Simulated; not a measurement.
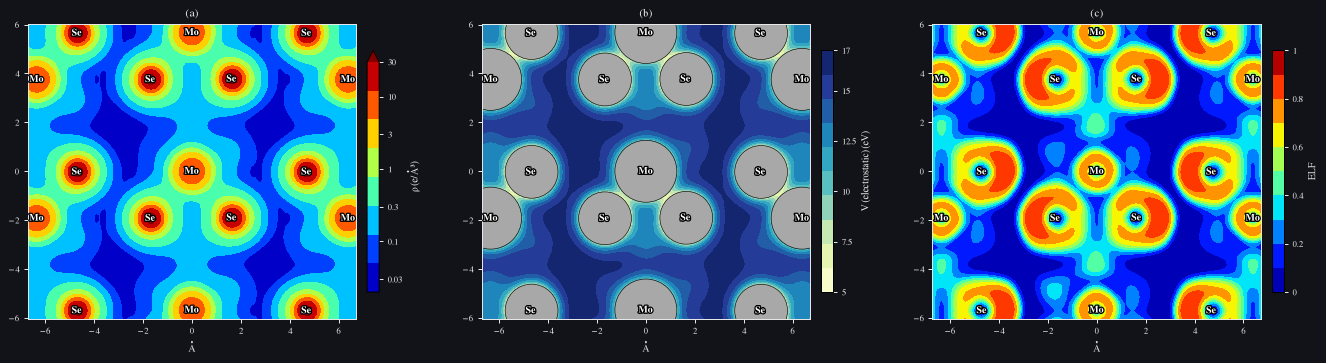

The picture shows: Mo₈Se₁₅ (cell with a defect). (a) valence pseudo-density; (b) electrostatic potential energy of an electron; (c) ELF on the (110) plane of the calculation cell. Grey discs cover the atomic cores in the potential map.

Computed without spin polarisation.

The calculation used an electronic-structure code, DFT PBE+D3(BJ), scalar-relativistic, plane waves, PAW.

Core electrons are frozen (PAW), and the valence fields are smoothed inside the atomic spheres.

```cif
data_structure
_symmetry_space_group_name_H-M 'P 1'
_symmetry_Int_Tables_number 1
_cell_length_a 6.5533
_cell_length_b 6.5533
_cell_length_c 12.7397
_cell_angle_alpha 90.000
_cell_angle_beta 90.000
_cell_angle_gamma 120.000
_cell_volume 473.81
loop_
_atom_site_label
_atom_site_type_symbol
_atom_site_fract_x
_atom_site_fract_y
_atom_site_fract_z
_atom_site_occupancy
Mo1 Mo 0.32911 0.17185 0.74903 1
Mo2 Mo 0.84368 0.17196 0.74899 1
Mo3 Mo 0.32926 0.65749 0.74900 1
Mo4 Mo 0.83388 0.66711 0.74858 1
Mo5 Mo 0.16802 0.33417 0.25016 1
Mo6 Mo 0.66790 0.33401 0.25064 1
Mo7 Mo 0.16813 0.83419 0.25064 1
Mo8 Mo 0.66799 0.83428 0.25066 1
Se1 Se 0.66767 0.33488 0.61780 1
Se2 Se 0.16620 0.83310 0.61780 1
Se3 Se 0.66802 0.83335 0.61773 1
Se4 Se 0.33479 0.16730 0.11902 1
Se5 Se 0.83438 0.16737 0.11902 1
Se6 Se 0.33488 0.66782 0.11903 1
Se7 Se 0.83467 0.66750 0.11917 1
Se8 Se 0.16734 0.33375 0.88149 1
Se9 Se 0.66438 0.32787 0.87875 1
Se10 Se 0.17315 0.83660 0.87874 1
Se11 Se 0.66436 0.83675 0.87875 1
Se12 Se 0.33423 0.16790 0.38202 1
Se13 Se 0.83557 0.16800 0.38204 1
Se14 Se 0.33428 0.66665 0.38202 1
Se15 Se 0.83468 0.66748 0.38203 1
```

Question: What does the map show?

Answer: The plane passes through Mo and Se nuclei. Mo–Se (2.52 Å): the density is about 0.54 e/Å³ at the midpoint; the ELF is about 0.50 at the midpoint. Mo–Se (2.55 Å): the density is about 0.51 e/Å³ at the midpoint; the ELF is about 0.50 at the midpoint. Between the atoms the lowest density in this plane is 0.01 e/Å³. The features right at Mo lie inside the PAW spheres, where the map follows smoothed inner orbitals and isn't to be read closely. Outside the cores the potential energy rises away from the atoms and is highest about 1.9 Å from the nearest atoms; its zero is arbitrary.

Question: Metal or insulator at this level of theory?

Answer: It is gapped, with a Kohn–Sham gap of 0.28 eV on the k-point mesh, an upper bound to the gap of this method.

The PBE+D3(BJ) relaxation behind this (23 atoms in its input) took 2.6 min on 4 threads of AMD EPYC 7B13 (Zen 3), with a peak memory of 2.4 GiB. Command: `dft run input.yaml --threads 4 --pin off --max-ram 10240MiB --backend cpu --events-out ev --progress --plain --runs-dir out`. The host was shared, and the program was a development build.
